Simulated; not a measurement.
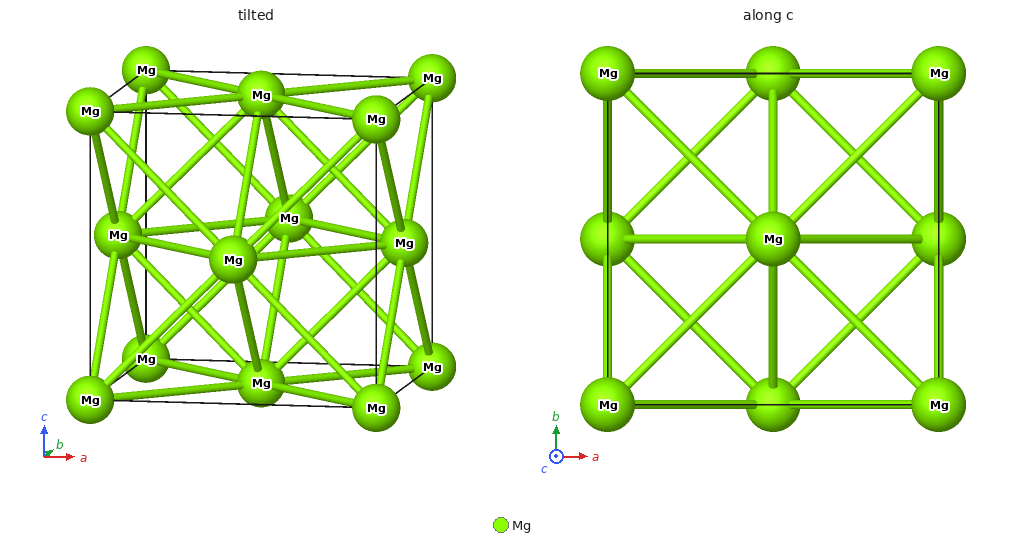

Structure drawing (ball-and-stick), viewed slightly off an axis and along the c axis. Thin lines show the conventional unit cell, with boundary atoms drawn in all their periodic places.

Mg, space group Fm-3m (No. 225), a = 4.66 Å, b = 4.66 Å, c = 4.66 Å, α = 90.00°, β = 90.00°, γ = 90.00°.

The calculation used DFT PBE, scalar-relativistic, plane waves, PAW, with E_cut = 420 eV, k-points about 0.15 Å⁻¹ apart, Gaussian smearing of 0.1 eV, no spin polarisation.

### What does the calculation say: metal or gapped?

A metal: bands cross the Fermi level.

### What pressure does the calculation give for this cell?

The computed pressure is -2.7 GPa (stretched: it would shrink).

The starting point was a structure listed in the Materials Project. The cell was then strained or its atoms displaced on purpose. It went into a calculation with the program.

Time and hardware: the PBE single point behind this took 4.7 s of wall time on one thread (processor not recorded). Command: `dft run input.yaml --threads 1 --pin off --max-ram 1331MiB --backend cpu --events-out ev --progress --plain --runs-dir out`. The program was a development build.
